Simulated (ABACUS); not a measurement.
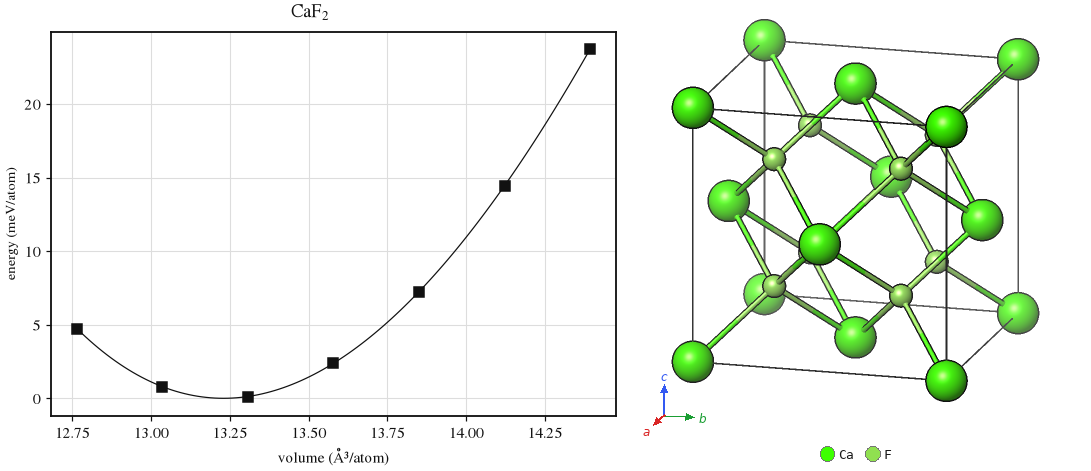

The plot gives the computed energy against volume for CaF₂, space group Fm-3m (No. 225). The conventional cell is drawn beside the plot.

The given structure:
```xyz
3
Lattice="0.0000 2.7310 2.7310 2.7310 0.0000 2.7310 2.7310 2.7310 0.0000" Properties=species:S:1:pos:R:3 pbc="T T T"
Ca    0.0000    0.0000    0.0000
F     4.0965    4.0965    4.0965
F     1.3655    1.3655    1.3655
```

How it was computed, with ABACUS 3.10.1: DFT in plane waves or numerical atomic orbitals with pseudopotentials, no spin polarisation; energies at scaled volumes of the given cell, shape and fractions fixed, counted from the fit's minimum, third-order Birch-Murnaghan fit. Level: PBEsol.

| setting | value |
| --- | --- |
| k mesh | 8×8×8 |
| occupations | Fermi–Dirac |
| smearing width | 0.05 eV |
| potentials | PseudoDojo NC SR 0.4.1 PBEsol standard |
| wave cutoff | 1143 eV |
| density cutoff | 4572 eV |
| program settings | basis pw |

This calculation gives: equilibrium volume 13.23 Å³/atom and bulk modulus 86.8 GPa.

Now Ca is replaced by Hg on all its sites, which gives HgF₂ in the same structure. How do these quantities change?

The equilibrium volume rises from 13.23 to 14.11 Å³/atom (+6.7 %) and the bulk modulus rises from 86.8 to 101.8 GPa (+17 %).

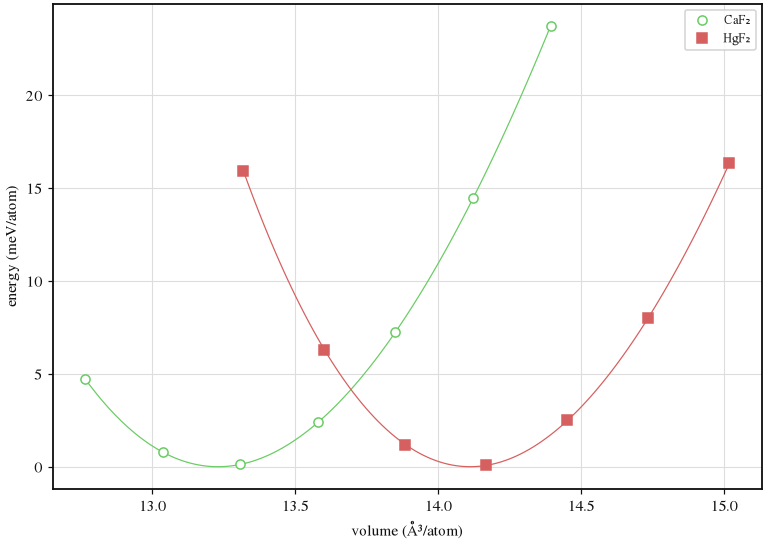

The two results together.

For HgF₂, limits of the calculation: spin-orbit coupling left out, heavy elements.

V0 and the bulk modulus come from third-order Birch–Murnaghan fits.

Timing: 16 timed runs behind this (PBEsol equation of state; inputs of 3 atoms) took 7.2 to 90 s of wall time each (median 13 s), on 4 MPI ranks of Intel Xeon 6975P-C (Granite Rapids) or Intel Xeon Platinum 8259CL (Skylake/Cascade Lake). Launch command: `OMP_NUM_THREADS=1 mpirun -np 4 abacus > log`. The hosts were shared with other jobs.
